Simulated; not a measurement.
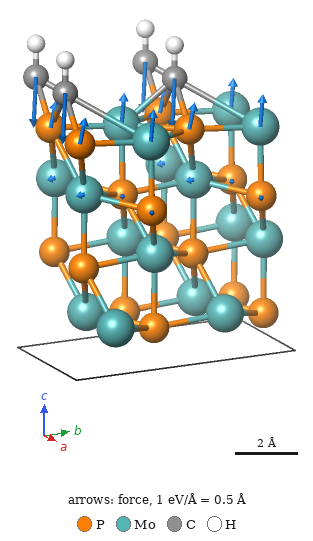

Starting geometry of a slab of composition Mo4P4HC (cut from the P-6m2 phase) with the computed forces as blue arrows. A ball-and-stick model of the 2 × 2 repeat of the cell, outlined in the plane, without the vacuum, seen slightly off an axis.

Case: CH put at a bridge P-P site. The slab is the (1 0 1) face of MoP with CH on it. 4 atoms are held fixed.

Method: DFT PBEsol, scalar-relativistic, plane waves, PAW. (plane-wave cutoff 420 eV; k-point mesh 10 × 7 × 1; occupations gaussian; smearing width 0.1 eV; no spin polarisation; dipole correction; atoms relaxed in a fixed cell; force threshold 0.03 eV/Å; at most 70 steps)

What follows when this structure is relaxed?

Answer. It isn't relaxed: the largest force vector, on the C atom, is 3.35 eV/Å. The final displacements have little in common with the starting forces (cosine between the two patterns 0.01). Over 30 accepted moves (31 points after the start) the energy falls by 1.669 eV per cell of the calculation. The largest force component left free by the constraints goes from 3.3 to 0.016 eV/Å. 1 step only repeated the SCF at the same geometry. The largest move is that of the H atom, 3.09 Å within the plane. By element the largest moves are H 3.09 Å, C 2.94 Å, P 0.22 Å, Mo 0.18 Å. The cell doesn't change. Some distances before and after: C–P 4.444 → 1.901 Å, C–Mo 2.305 → 4.736 Å, C–P 2.128 → 3.389 Å, C–Mo 3.236 → 2.083 Å. Near contacts open, among them: C–Mo (2.31 → 4.74 Å). Bond angles that change, for instance: Mo–P–Mo 125.5° → 119.5°, Mo–P–Mo 82.4° → 76.5°, P–Mo–P 90.3° → 95.8°.

Limits of the set-up: the periodic images lie only 3.2 Å apart, so the values are limited by the cell's size.

Cost: the PBEsol relaxation behind this (10 atoms in its input) took 7.4 min on 2 threads of AMD EPYC 9R45 (Zen 5), with a peak memory of 0.92 GiB. Command: `dft run input.yaml --threads 2 --pin off --max-ram 5120MiB --backend cpu --events-out ev --progress --plain --runs-dir out`. The host was shared with other jobs. The program was a development build.
